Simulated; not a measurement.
System: InP, space group Fm-3m (No. 225).

Starting cell:
```
CELL_PARAMETERS angstrom
0.00000 2.85500 2.85500
2.85500 0.00000 2.85500
2.85500 2.85500 0.00000
ATOMIC_POSITIONS crystal
In 0.00000 0.00000 0.00000
P 0.50000 0.50000 0.50000
```

Calculation: deformation of a crystal at fixed volume, lengths along the axis scaled against those across it, fractional coordinates fixed, by plane-wave density functional theory with PAW datasets, free energies less that of the undisturbed cell, pressure positive in compression; scalar-relativistic. Level: PBEsol, no spin polarisation.

- wave cutoff: 420 eV
- k mesh: 6×6×6
- occupations: Gaussian
- smearing width: 0.15 eV
- k shift: (0, 0, 0) (mesh steps)
- start: as given
- path: tetragonal
- axis direction: (0, 0, 1) (Cartesian unit vector)

Describe the result: the energy change and pressure against relative axial ratio. The relative axial ratio takes the values 0.650, 0.707, 0.780, 0.850, 0.920, 0.960, 1.000, 1.050, 1.100, 1.200, 1.300, 1.414, 1.500.

The energy change is 1149 meV/atom at relative axial ratio 0.650 and 338 meV/atom at 1.500; the lowest computed point is at relative axial ratio 1.000 (0 meV/atom), and no other minimum shows. The pressure goes from 19.3 GPa at relative axial ratio 0.650 to 7.3 GPa at 1.500, not monotonically, with a low of −8.0 GPa at 1.000, and changes sign near 0.78 and 1.34.

| axial ratio relative to the start | energy change (meV/atom) | pressure (GPa) |
| --- | --- | --- |
| 0.650 | 1149 | 19.3 |
| 0.707 | 653 | 9.1 |
| 0.780 | 280 | −0.2 |
| 0.850 | 116 | −4.8 |
| 0.920 | 30 | −7.0 |
| 0.960 | 7 | −7.8 |
| 1.000 | 0 | −8.0 |
| 1.050 | 7 | −7.7 |
| 1.100 | 23 | −7.2 |
| 1.200 | 67 | −5.1 |
| 1.300 | 137 | −1.8 |
| 1.414 | 243 | 2.9 |
| 1.500 | 338 | 7.3 |

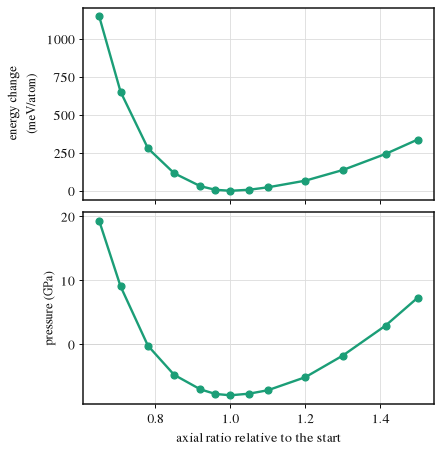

Caveats: coarse k mesh; reference crystal is not relaxed.

Timing: 13 of the runs behind this (PBEsol single point; inputs of 2 atoms) took 2.5 to 4.4 s of wall time each (median 3.7 s), on one thread of AMD EPYC (Zen 3). Launch command: `dft run input.yaml --threads 1 --pin off --max-ram 2560MiB --backend cpu --events-out ev --progress --plain --runs-dir out`. The hosts were shared, so the times are rough. The program was a development build.
